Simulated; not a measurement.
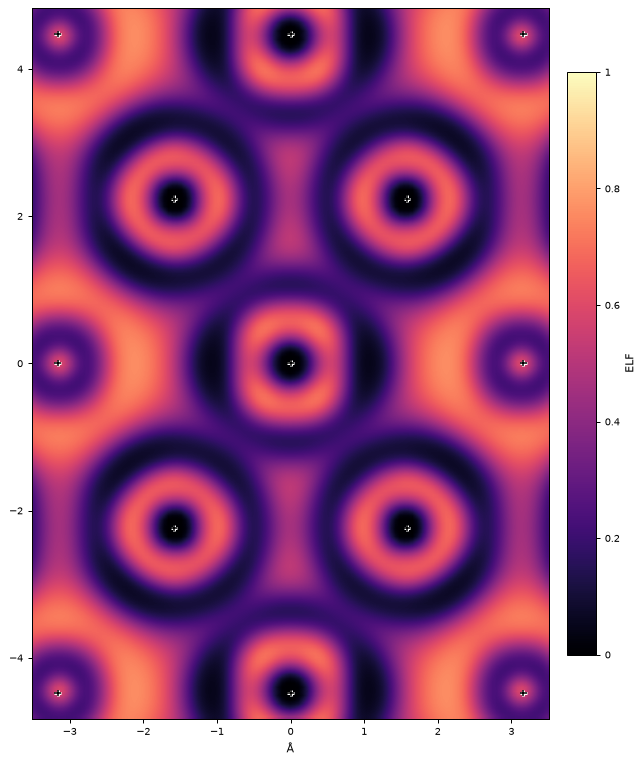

The ELF on a plane through atoms (crosses mark nuclei in the plane).

Computed with Kohn-Sham DFT of a periodic cell, r2SCAN, built-in PAW.

Candidates:
A. TiAl3, a = 3.74 Å, b = 3.74 Å, c = 8.39 Å, α = 90.00°, β = 90.00°, γ = 90.00°. Space group I4/mmm; a cell that goes back to a database of computed crystals (as listed there, or changed since), not necessarily the ambient phase; computed pressure about 8 GPa in this cell.
B. Ti3Si, a = 6.33 Å, b = 6.33 Å, c = 6.33 Å, α = 90.00°, β = 90.00°, γ = 90.00°. Space group Fm-3m; a cell that goes back to a database of computed crystals (as listed there, or changed since), not necessarily the ambient phase; computed pressure about −5 GPa in this cell.

### Which system is this?

Candidate B: Ti3Si on the (011) plane of the conventional cell, which holds Ti and Si. Ti–Ti (2.74 Å): the ELF is about 0.20 at the midpoint; no localised pair shows between them. Ti–Si (2.74 Å): the ELF peaks at about 0.70 in the valence shell of Si, 1.0 Å from its nucleus, and is about 0.30 at the midpoint.

Time and hardware: of two timed runs behind this (r2SCAN single point; inputs of 4 atoms), the shorter needed 9.8 s of wall time and the longer 9.9 s, on 2 threads of AMD EPYC 7571 or Arm Neoverse V2. The hosts were shared, and the program was a development build.
